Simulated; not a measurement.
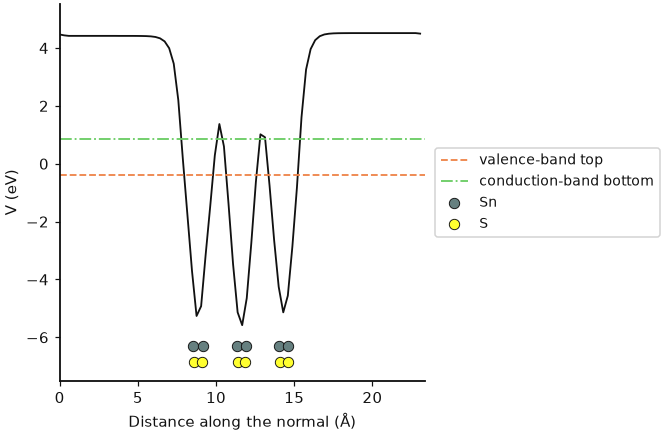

What does the plot show?

Plane-averaged electrostatic potential energy of an electron across the slab; circles at the bottom mark the heights of the atoms (positions after relaxation). System: a (111) slab cut from SnS (Cmcm), ended by SnS planes, 12 atoms in the cell. DFT PBE, scalar-relativistic, plane waves, PAW, no spin polarisation, 5×5×1 k mesh, 420 eV cutoff, Gaussian smearing of 0.05 eV.

From the vacuum level at the right face the ionisation potential is 4.89 eV and the electron affinity 3.67 eV; at the left face they are 4.80 and 3.57 eV. The slab's gap, their difference before rounding, is 1.23 eV. The vacuum levels differ by 0.10 eV, so the slab carries a dipole along its normal. Some atoms were held fixed in the relaxation, which can itself make the faces differ. The outermost atoms are 6.1 Å apart, which leaves 17.2 Å of vacuum in a cell 23.3 Å high.

Time and hardware: a run of the PBE relaxation behind this (12 atoms in its input) took 2.8 min of wall time on 2 threads of Intel Xeon 6975P-C (Granite Rapids), with a peak memory of 1.4 GiB. The host was shared, and the program was a development build.
